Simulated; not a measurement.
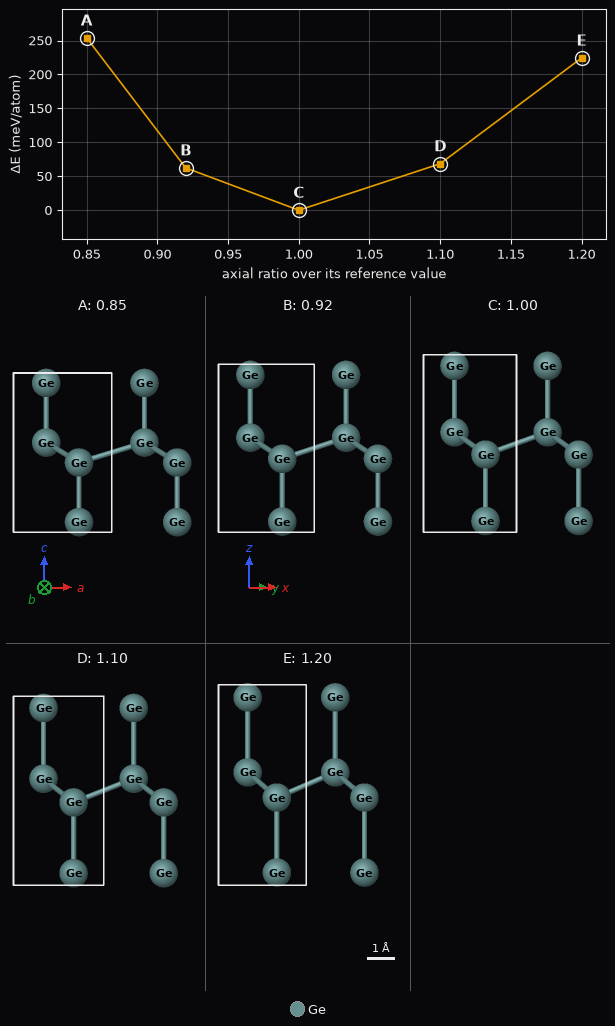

A scan of a crystal of Ge (P6_3/mmc): the ratio of the cell's length along z to its lengths across, counted as 1 for the reference, is changed at fixed volume (a c/a path), with the atoms kept at their fractional coordinates. x, y and z are the Cartesian axes of the input. The lettered frames are marked on the plot. Style: ball-and-stick. Shown: the cell of the calculation, repeated 2 × 2 × 1 with one cell outlined, along the b axis.

Level of theory: DFT PBEsol, scalar-relativistic, plane waves, PAW. (plane-wave cutoff 420 eV; k-point mesh 18 × 18 × 8; occupations gaussian; smearing width 0.15 eV; no spin polarisation). Energies (free energies at the smearing named) are counted from the relaxed crystal.

Describe the profile.

Answer. Of the computed points the lowest is at the relative ratio 1.00, 0.0 meV/atom. The end points stand at 253.7 meV/atom (0.85) and 224.2 meV/atom (1.20). The distortion keeps the space group P6_3/mmc. At the relative ratio 1.20 the cell of the drawing goes a 3.997 → 3.761 Å, b 3.997 → 3.761 Å, c 6.596 → 7.449 Å.

Run times: 5 of the runs behind this (PBEsol single point; inputs of 4 atoms) needed 16 to 24 s of wall time each (median 17 s), on one thread of Intel Xeon Platinum 8488C (Sapphire Rapids). The hosts were shared, so the times are rough. The program was a development build.
